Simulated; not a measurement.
What is the Fermi surface of ZrAg in space group P4/nmm?

Input file:

```yaml
crystal:
  lattice:
    - [3.468, 0.0, 0.0]
    - [0.0, 3.468, 0.0]
    - [0.0, 0.0, 6.603]
  atoms:
    - { symbol: Zr, position: [0.0, 0.5, 0.645] }
    - { symbol: Zr, position: [0.5, 0.0, 0.355] }
    - { symbol: Ag, position: [0.0, 0.5, 0.105] }
    - { symbol: Ag, position: [0.5, 0.0, 0.895] }
basis:
  ecutwfc: 420
kpoints:
  mp_grid: { grid: [12, 12, 6] }
hamiltonian:
  xc: lda
scf:
  occupations: { method: gaussian, width: 0.05 }
output:
  forces: true
  eigenvalues: true
  eigenstates:
    nscf_kmesh: { grid: [30, 30, 16] }
    top_band: c6
    de_dk: true
    localisation: true
  stress: true
checkpoint:
  write: ck
  compress: false
  write_wavefunctions: false
  write_every: 100000
```

Run with:

```sh
dft run input.yaml --threads 1 --pin off --max-ram 3072MiB --backend cpu --events-out ev --progress --plain --runs-dir out
```

These are results of DFT LDA, scalar-relativistic, plane waves, PAW; levels and slopes on a dense k mesh at the converged density, not measurements. No spin polarisation. Mesh 30×30×16, interpolated with the band slopes. Unrelaxed database geometry (residual pressure −6 GPa, largest force 0.3 eV/Å).

Two bands cross the Fermi level; this is a three-dimensional metal. The density of states at the Fermi level is 2.3 states/eV per primitive cell. The intraband plasma frequencies along the cartesian axes x, y and z of the cell as given are 4.5, 4.5 and 4.3 eV.

Band 31: one hole pocket centred at M (1.5 % of the zone) and a sheet that is open in all directions, neither an electron nor a hole pocket (the band is filled at A and R and empty at Γ, Z, M and X); mean Fermi speed 6.0 × 10⁵ m/s; weight Zr (69 %) and Ag (31 %).
Band 32: a sheet that is open in all directions, neither an electron nor a hole pocket (the band is filled at A and R and empty at Γ, Z, M and X); mean Fermi speed 4.2 × 10⁵ m/s; weight Zr (64 %) and Ag (36 %).
A pocket cut by a face of the zone is counted once with the part on the opposite face.
Weights are shares of the states' density in the atoms' Voronoi cells.

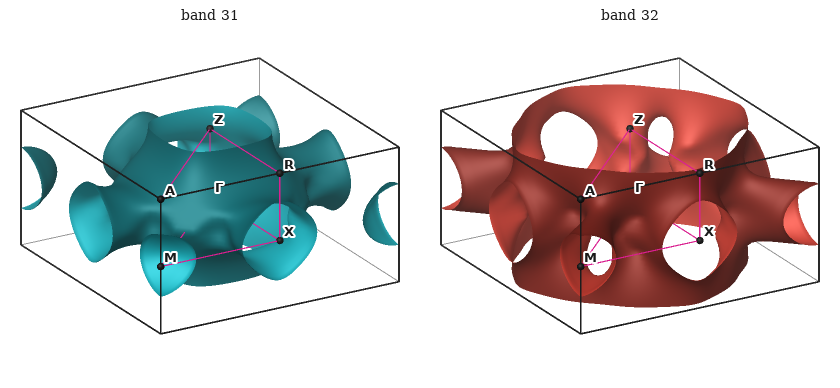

Each panel holds one band. The brighter face of a sheet looks towards empty states.

Spin-orbit coupling is left out; with Zr and Ag it can split, shift or remove sheets. Necks and pockets thinner than about two mesh steps aren't resolved, so separate pockets may in truth be joined.

Time for the whole run: 66 s on 1 thread of AMD EPYC 9R45 96-Core Processor (Zen 5), with other jobs on the host, peak memory 1.7 GiB.
